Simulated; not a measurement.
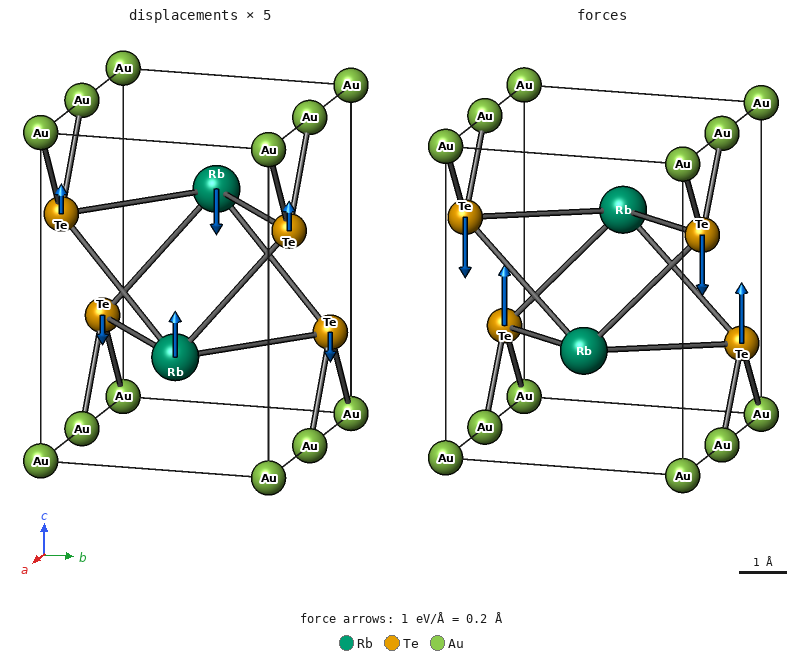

Left: a crystal of RbTeAu (set up in Pmma) in its unrelaxed database cell, with blue arrows for the displacements applied to it (without the part that the change of the cell carries along). Right: the displaced structure with the computed forces. Besides, the cell is strained by +4.1 % along b, −4.7 % along a, −5.1 % along c (volume −5.9 %). A ball-and-stick model of the cell of the calculation, seen slightly off an axis.

All numbers below come from an electronic-structure code, DFT PBE, scalar-relativistic, plane waves, PAW. Set-up: plane-wave cutoff 420 eV; k-point mesh 6 × 6 × 4; occupations gaussian; smearing width 0.02 eV; no spin polarisation.

Question: Describe the distortion and the response.

Answer: Atoms are displaced by up to 0.21 Å (root mean square over those that move 0.17 Å) relative to the cell. No relaxation follows. Near-neighbour distances before and after: Au–Te 2.601 → 2.362 Å, Rb–Te 3.904 → 3.805 to 3.883 Å. The space group stays Pmma (No. 51). The energy rises by 358 meV per atom. Pressure: 1.8 GPa before, 12.5 GPa after. The principal stresses (compression positive) are 21.8 GPa along c, 15.6 GPa along a, 0.2 GPa along b. The largest forces, 6.8 eV/Å, act on 2 Te atoms of the calculation's cell. The forces point partly back along the displacements (cosine −0.58).

Of two timed runs behind this (PBE single point; inputs of 6 atoms), the shorter needed 17 s of wall time and the longer 24 s, on one thread (processor not recorded). Launch command: `dft run input.yaml --threads 1 --pin off --max-ram 1331MiB --backend cpu --events-out ev --progress --plain --runs-dir out`. The program was a development build.
